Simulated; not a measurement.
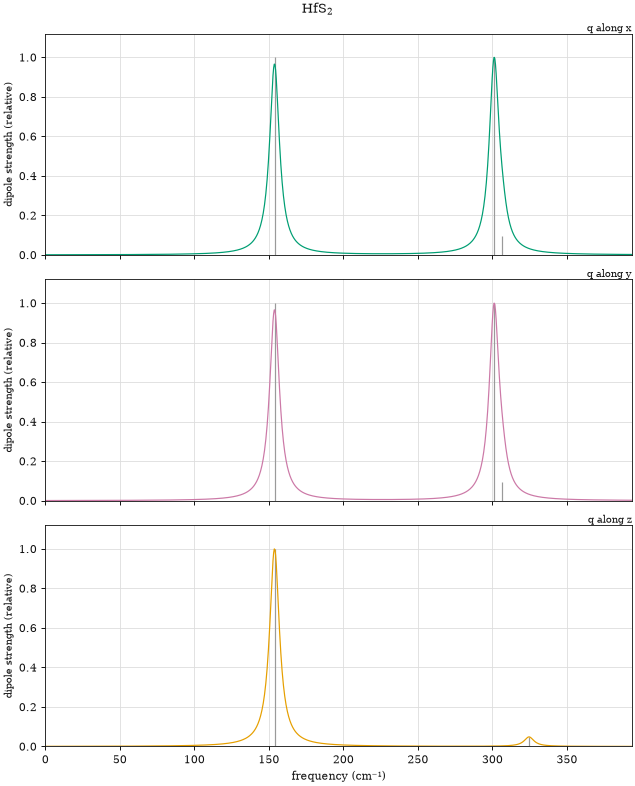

The plot gives the computed polar optical modes, transverse and longitudinal, for each direction of approach to the zone centre for HfS₂, space group P-3m1 (No. 164). Lines are broadened by Lorentzians of 8 cm⁻¹ full width; each panel is scaled to its strongest line.

Starting cell:
```xyz
3
Lattice="3.5935 0.0000 0.0000 -1.7967 3.1121 0.0000 0.0000 0.0000 5.6917" Properties=species:S:1:pos:R:3 pbc="T T T"
Hf    0.0000    0.0000    0.0000
S     1.7967    1.0374    4.2331
S     0.0000    2.0747    1.4587
```

How it was computed, with an electronic-structure code: optical phonons of an insulator on the approach to the zone centre along x, y and z with the field of polar modes, imaginary frequencies are negative; plane waves with PAW datasets. Level: PBE with D3(BJ), no spin polarisation.

| setting | value |
| --- | --- |
| wave cutoff | 420 eV |
| k mesh | 12×12×6 |
| occupations | fixed |
| volume relative to the relaxed cell | 0.98 |

### Where do the polar lines stronger than 2 % of the strongest lie for each direction?

Along x the polar lines lie at 153.8, 301.2, 306.6 cm⁻¹; along y the polar lines lie at 153.8, 301.2, 306.6 cm⁻¹; along z the polar lines lie at 153.8, 324.6 cm⁻¹.

The computed values:

```json
{"at": "x", "frequency (cm⁻¹)": "153.8", "degeneracy": "1", "dipole strength ((D/Å)²/amu)": "21.9"}
{"at": "x", "frequency (cm⁻¹)": "259.1", "degeneracy": "2", "dipole strength ((D/Å)²/amu)": "0"}
{"at": "x", "frequency (cm⁻¹)": "301.2", "degeneracy": "1", "dipole strength ((D/Å)²/amu)": "21.9"}
{"at": "x", "frequency (cm⁻¹)": "306.6", "degeneracy": "1", "dipole strength ((D/Å)²/amu)": "2.1"}
{"at": "x", "frequency (cm⁻¹)": "335.4", "degeneracy": "1", "dipole strength ((D/Å)²/amu)": "0"}
{"at": "y", "frequency (cm⁻¹)": "153.8", "degeneracy": "1", "dipole strength ((D/Å)²/amu)": "21.9"}
{"at": "y", "frequency (cm⁻¹)": "259.1", "degeneracy": "2", "dipole strength ((D/Å)²/amu)": "0"}
{"at": "y", "frequency (cm⁻¹)": "301.2", "degeneracy": "1", "dipole strength ((D/Å)²/amu)": "21.9"}
{"at": "y", "frequency (cm⁻¹)": "306.6", "degeneracy": "1", "dipole strength ((D/Å)²/amu)": "2.1"}
{"at": "y", "frequency (cm⁻¹)": "335.4", "degeneracy": "1", "dipole strength ((D/Å)²/amu)": "0"}
{"at": "z", "frequency (cm⁻¹)": "153.8", "degeneracy": "2", "dipole strength ((D/Å)²/amu)": "43.8"}
{"at": "z", "frequency (cm⁻¹)": "259.1", "degeneracy": "2", "dipole strength ((D/Å)²/amu)": "0"}
{"at": "z", "frequency (cm⁻¹)": "324.6", "degeneracy": "1", "dipole strength ((D/Å)²/amu)": "2.1"}
{"at": "z", "frequency (cm⁻¹)": "335.4", "degeneracy": "1", "dipole strength ((D/Å)²/amu)": "0"}
```

Timing: the PBE+D3(BJ) phonon run behind this took 2.5 min of wall time on one thread of AMD EPYC 9R45 (Zen 5), with a peak memory of 1.7 GiB. Command: `dft run input.yaml --threads 1 --pin off --max-ram 3072MiB --backend cpu --events-out ev --progress --plain --runs-dir out`. The host was shared, and the program was a development build.
